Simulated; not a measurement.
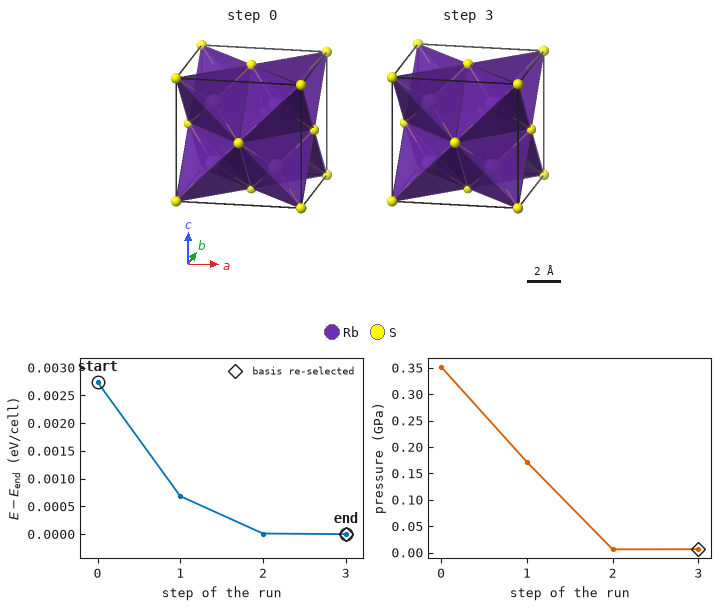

First and last geometry of a relaxation of a crystal of Rb2S (set up in Fm-3m), with the history of the run. A polyhedral model of the conventional cell (4 times the calculation's cell), seen slightly off an axis. Lengths and directions refer to the drawn axes.

Theory: DFT PBE, scalar-relativistic, plane waves, PAW.

The input:
```yaml
crystal:
  lattice:
    - [0.0, 3.88866043, 3.88866043]
    - [3.88866043, 0.0, 3.88866043]
    - [3.88866043, 3.88866043, 0.0]
  atoms:
    - { symbol: Rb, position: [0.75, 0.75, 0.75] }
    - { symbol: Rb, position: [0.25, 0.25, 0.25] }
    - { symbol: S, position: [0.0, 0.0, 0.0] }
basis:
  ecutwfc: 420
kpoints:
  mp_grid: { grid: [6, 6, 6] }
hamiltonian:
  xc: pbe
scf:
  occupations: { method: gaussian, width: 0.02 }
output:
  forces: true
  stress: true
  eigenvalues: true
relax:
  adjacent_minimum: "off"
  f_tol: 0.01
  max_steps: 80
  cell: { stress_tol: 0.05 }
```

Launched with:
```bash
dft run input.yaml --threads 1 --pin off --max-ram 2048MiB --backend cpu --events-out ev --progress --plain --runs-dir out
```

**Did the run converge, and what did it change?**

It converged. The energy falls by 2.7 meV per cell of the calculation in 2 accepted moves (3 points after the start). All forces vanish by symmetry, so only the cell relaxes. The pressure goes from 0.35 to 0.01 GPa. At 1 point the geometry stayed and the basis and grid were re-selected for the new cell (energy shift of less than 0.05 meV per cell of the calculation at most each time). No atom moves by more than 0.005 Å relative to the cell. Cell: a = b = c 7.777 → 7.832 Å (+0.7 %). Volume +2.1 %. Near-neighbour distances that change, for instance: Rb1–S3 3.368 → 3.391 Å. The space group stays Fm-3m (No. 225). Cost: 5.2 s on 1 thread of Intel(R) Xeon(R) Platinum 8559C (Emerald Rapids), on a shared host, peak memory 0.51 GiB.

```
step  E − E(0), meV/atom  pressure, GPa  volume, Å³/atom                      note
   0                0.00           0.35           39.202                          
   1               -0.69           0.17           39.624                          
   2               -0.91           0.01           40.034                          
   3               -0.91           0.01           40.034  same geometry, new basis
```
